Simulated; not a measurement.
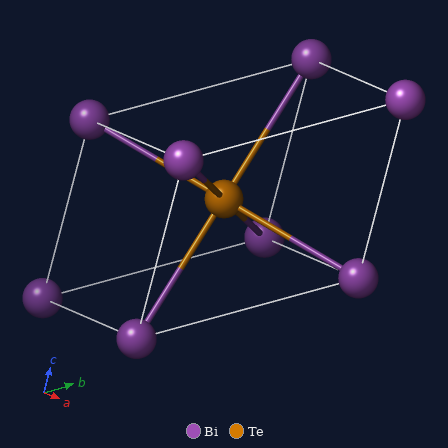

System: BiTe, space group Fm-3m (No. 225). The picture shows the cell.

Structure:
```
CELL_PARAMETERS angstrom
0.00000 3.25119 3.25119
3.25119 0.00000 3.25119
3.25119 3.25119 0.00000
ATOMIC_POSITIONS crystal
Bi 0.00000 0.00000 0.00000
Te 0.50000 0.50000 0.50000
```

Method: biaxial strain in the xy plane and strain along z of a crystal, fractional coordinates fixed, by plane-wave density functional theory with PAW datasets, free energies less that of the undisturbed cell, pressure positive in compression. Level: PBE, no spin polarisation.

- wave cutoff: 420 eV
- k mesh: 16×16×16
- occupations: Gaussian
- smearing width: 0.15 eV
- k shift: (0, 0, 0) (mesh steps)
- start: relaxed

Predict the map of the energy change and pressure over strain zz and strain xx = yy. The grid: strain zz −0.03, −0.015, 0, 0.015, 0.03 ; strain xx = yy −0.03, −0.015, 0, 0.015, 0.03.

At the origin the energy is lower than all eight neighbouring grid points, so a minimum lies at or close to the given structure. The energy change is least, 0.00 meV/atom, at strain zz of 0 and strain xx = yy of 0, and largest, 46.22 meV/atom, at strain zz of −0.03 and strain xx = yy of −0.03. Near the origin the softest direction lies along strain zz, turned by about 15° so that strain xx = yy takes the opposite sign; the curvature across the valley is 2.9 times that along it. The pressure is least, −3.35 GPa, at strain zz of 0.03 and strain xx = yy of 0.03, and largest, 5.34 GPa, at strain zz of −0.03 and strain xx = yy of −0.03.

Energy change (meV/atom); rows strain xx = yy, columns strain zz:
```
        -0.03  -0.015      0  0.015   0.03
 -0.03  46.22   33.35  26.50  24.72  27.10
-0.015  21.58   11.10   6.34   6.59  11.04
     0  10.87    2.61   0.00   2.16   8.43
 0.015  12.25    5.87   5.24   9.33  17.34
  0.03  23.84   19.23  20.33  26.19  35.93
```

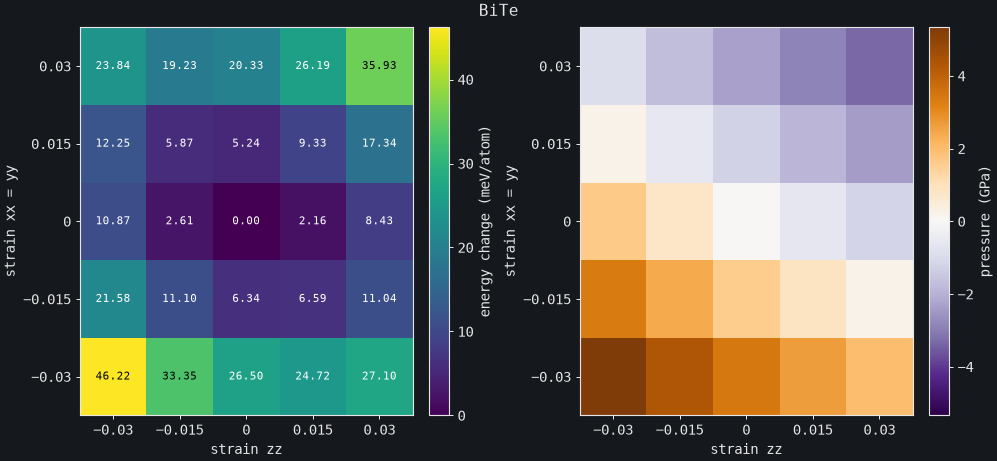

Run times: 25 of the runs behind this (PBE single point; inputs of 2 atoms) took 5 to 35 s of wall time each (median 25 s), on 1 to 2 threads of Intel Xeon 6975P-C (Granite Rapids) or Intel Xeon at 2.5 GHz (Skylake/Cascade Lake). Launch command of the longest: `dft run input.yaml --threads 2 --pin off --max-ram 5120MiB --backend cpu --events-out ev --progress --plain --runs-dir out`. The hosts were shared with other jobs. The program was a development build.
